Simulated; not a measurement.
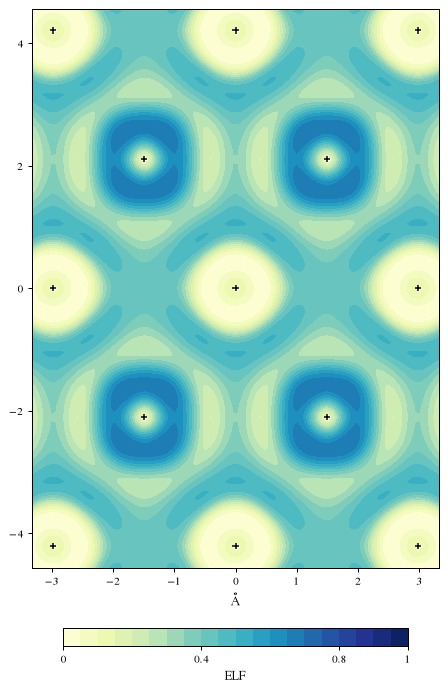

The electron localisation function on a plane through atoms (crosses mark nuclei in the plane).

Level of theory: DFT PBEsol, scalar-relativistic, plane waves, PAW.

Candidates:
A. Rh, a = 3.78 Å, b = 3.78 Å, c = 3.78 Å, α = 90.00°, β = 90.00°, γ = 90.00°. Space group Fm-3m; computed without spin polarisation.
B. AlRu, a = 2.98 Å, b = 2.98 Å, c = 2.98 Å, α = 90.00°, β = 90.00°, γ = 90.00°. Space group Pm-3m; computed without spin polarisation.
C. I, a = 3.00 Å, b = 3.00 Å, c = 5.23 Å, α = 90.00°, β = 90.00°, γ = 90.00°. Space group I4/mmm; a cell that goes back to a database of computed crystals (as listed there, or changed since), not necessarily the ambient phase; computed pressure about 25 GPa in this cell; computed without spin polarisation.

> Which system is this?

Candidate B: AlRu on the (101̄) plane of the conventional cell, which holds Al and Ru. Al–Ru (2.58 Å): the ELF is about 0.40 at the midpoint.

Run times: 3 timed runs behind this (PBEsol cell relaxation) took 8.9 to 22 s of wall time each, on one thread of Arm Neoverse N1 or Arm Neoverse V2. The hosts were shared, and the program was a development build.
